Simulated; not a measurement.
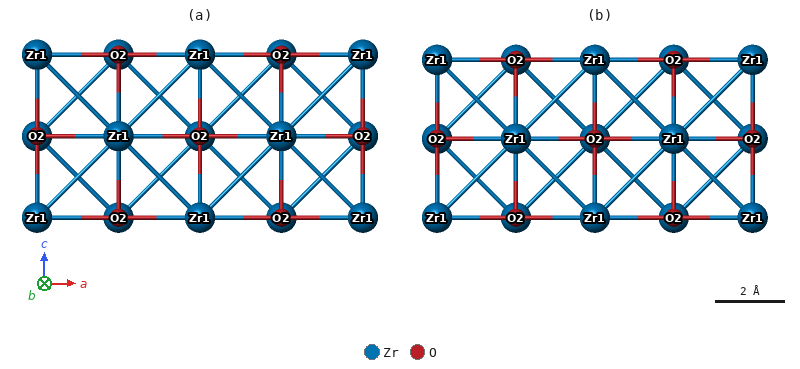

The structure of a crystal of ZrO (a generated structure, set up in Fm-3m) (coarse preliminary run) before (left) and after (right) a relaxation, at one scale.

A ball-and-stick model of the conventional cell (4 times the calculation's cell), repeated 2 × 1 × 1 with one cell outlined, seen along the b axis. Lengths and directions refer to the drawn axes.

Case: S → O on all its sites, cell and atoms relaxed.

The calculation used DFT r2SCAN, scalar-relativistic, plane waves, PAW. Settings: plane-wave cutoff 500 eV; k-point mesh 8 × 8 × 8; occupations gaussian; smearing width 0.1 eV; no spin polarisation; cell and atoms relaxed; force threshold 0.05 eV/Å; at most 60 steps.

> Describe what moved and what it gained.

The atoms keep their places relative to the cell (all moves are under 0.005 Å). Cell: a = b = c 4.725 → 4.576 Å (−3.1 %). Volume −9.1 %. Among the contacts that change: Zr1–Zr1 3.341 → 3.236 Å, Zr1–O2 2.362 → 2.288 Å. The space group stays Fm-3m (No. 225). The energy falls by 66.1 meV per atom in 3 accepted moves (4 points after the start). All forces vanish by symmetry, so only the cell relaxes. Pressure: −15.89 GPa at the start and −0.17 GPa at the end. At 1 point the geometry stayed and the basis and grid were re-selected for the new cell (energy shift of 1.0 meV per atom at most each time). Cost: 8.8 s on 1 thread of Arm Neoverse V2 (shared host), peak memory 0.36 GiB.
